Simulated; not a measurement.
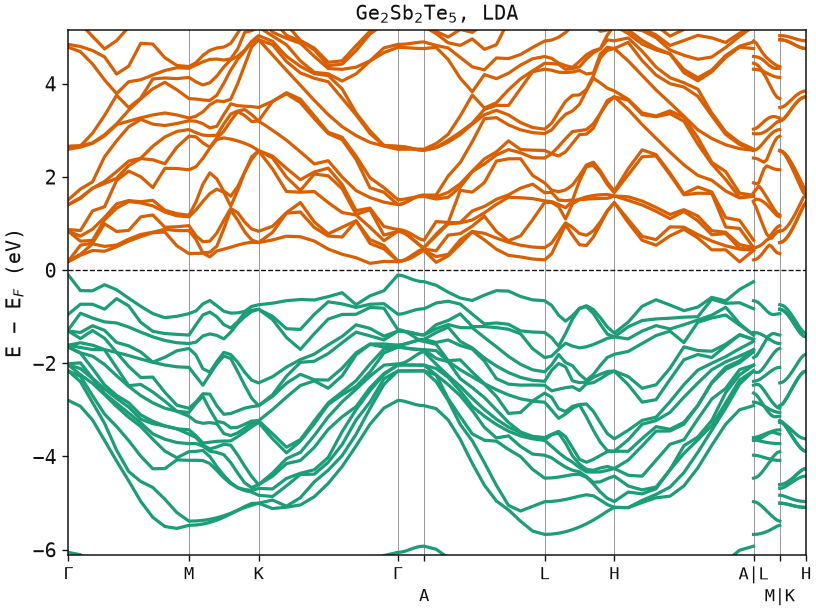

Band structure of Ge₂Sb₂Te₅, space group P-3m1 (No. 164), 9 atoms in the cell (a = 4.294 Å, c = 17.101 Å (hexagonal axes)). Method: LDA, built-in PAW, no spin polarisation, no spin-orbit coupling, 7×7×2 k mesh, 420 eV cutoff. Energies are counted from the Fermi level.

A semiconductor. The gap along this path is 0.25 eV, from the valence-band top at Γ to the conduction-band bottom between K and Γ; the smallest direct gap, at Γ, is only slightly larger at 0.29 eV. At Γ the lowest conduction band lies only 0.04 eV higher. The top valence level at Γ is a single band, not degenerate (spin aside). The top valence band spans 1.2 eV and the lowest conduction band 1.3 eV. The direct gaps are 0.88 eV at L, 1.29 eV at M and 2.80 eV at H.

Spin-orbit coupling is left out, which matters for Te, Sb and Ge and can close so small a gap. The PAW data sets were made with another functional. LDA, GGA and most meta-GGA functionals understate gaps. The cell is at −3 GPa in this functional. The cell comes from a database of computed structures, and whether it is the stable form of this composition wasn't checked.

Time and hardware: a run of the LDA band structure behind this (9 atoms in its input) took 44 s of wall time on 4 threads of Arm Neoverse N1, with a peak memory of 1.6 GiB. The command was `dft run input.yaml --threads 4 --pin off --max-ram 11264MiB --backend cpu --events-out ev --progress --plain --runs-dir out`. The host was shared with other jobs. The program was a development build.
